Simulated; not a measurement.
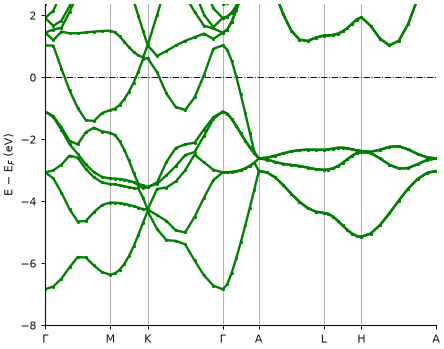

Band structure of NiAs-type HfC, space group P6_3/mmc (No. 194), 4 atoms in the cell (a = 3.343 Å, c = 5.203 Å (hexagonal axes)). PBEsol, PAW data sets made for the crystal, no spin polarisation, no spin-orbit coupling, 9×9×5 k mesh, Fermi-Dirac smearing of 0.05 eV. Energies are counted from the Fermi level. The path runs straight from each named point to the next.

A metal: 1 band crosses the Fermi level along this path. Bands cross the Fermi level on Γ–M, M–K, K–Γ and Γ–A, and not on A–L, L–H and H–A. At Γ the nearest levels lie 1.11 eV below and 1.03 eV above the Fermi level.

Spin-orbit coupling is left out, which matters for Hf. The k mesh is thin for a metal, so its Fermi level is uncertain. The cell is at −7 GPa in this functional. The usual form of HfC is rocksalt. Bands are joined in order of energy, so crossings between the computed points show as kinks or gaps.

The PBEsol band structure behind this (4 atoms in its input) needed 17 s on 2 threads of Arm Neoverse V2, with a peak memory of 0.64 GiB. The host was shared with other jobs. The program was a development build.
